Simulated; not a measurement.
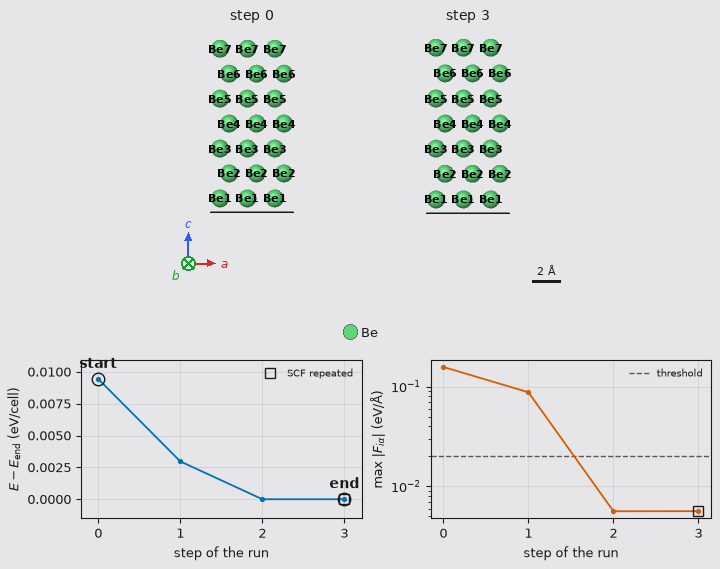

First and last geometry of a relaxation of a slab of composition Be (cut from the P6_3/mmc phase), with the history of the run. The picture is a spheres-only view of the 3 × 2 repeat of the cell, outlined in the plane, without the vacuum, seen along the b axis.

Case: (0 0 1) slab, atoms relaxed. The slab is the (0 0 1) face of Be.

Method: DFT r2SCAN, scalar-relativistic, plane waves, PAW.

The input:
```yaml
crystal:
  lattice:
    - [2.2616547591, 0.0, 0.0]
    - [-1.1308273795, 1.958650476, 0.0]
    - [0.0, 0.0, 25.7074920173]
  atoms:
    - { symbol: Be, position: [0.3333333333, 0.6666666667, 0.2917437452] }
    - { symbol: Be, position: [0.6666666667, 0.3333333333, 0.3611624968] }
    - { symbol: Be, position: [0.3333333333, 0.6666666667, 0.4305812484] }
    - { symbol: Be, position: [0.6666666667, 0.3333333333, 0.5] }
    - { symbol: Be, position: [0.3333333333, 0.6666666667, 0.5694187516] }
    - { symbol: Be, position: [0.6666666667, 0.3333333333, 0.6388375032] }
    - { symbol: Be, position: [0.3333333333, 0.6666666667, 0.7082562548] }
basis:
  ecutwfc: 500
kpoints:
  mp_grid: { grid: [15, 15, 1] }
hamiltonian:
  xc: r2scan
scf:
  occupations: { method: gaussian, width: 0.1 }
output:
  forces: true
  eigenvalues: true
relax:
  adjacent_minimum: "off"
  f_tol: 0.02
  max_steps: 60
efield:
  axis: 3
  dipole_correction: true
```

### Read the history and describe the run.

It converged. The largest moves relative to the structure's centre, 0.073 Å, are those of Be1 and Be7. Be7 goes along the normal (+c). The cell stays as it was. Among the contacts that change: Be1–Be2 2.211 → 2.255 Å, Be2–Be3 2.211 → 2.222 Å. After 2 accepted moves (3 points after the start) the energy has fallen by 9.4 meV per cell of the calculation. The largest force component goes from 0.16 to 0.0056 eV/Å. 1 step only repeated the SCF at the same geometry.

```tsv
step	E − E(0), meV/atom	largest force component, eV/Å	note
0	0.00	0.1570	
1	-0.92	0.0876	
2	-1.35	0.0056	
3	-1.35	0.0056	same geometry, SCF repeated
```

The r2SCAN relaxation behind this (7 atoms in its input) took 62 s of wall time on one thread (processor not recorded). The program was a development build.
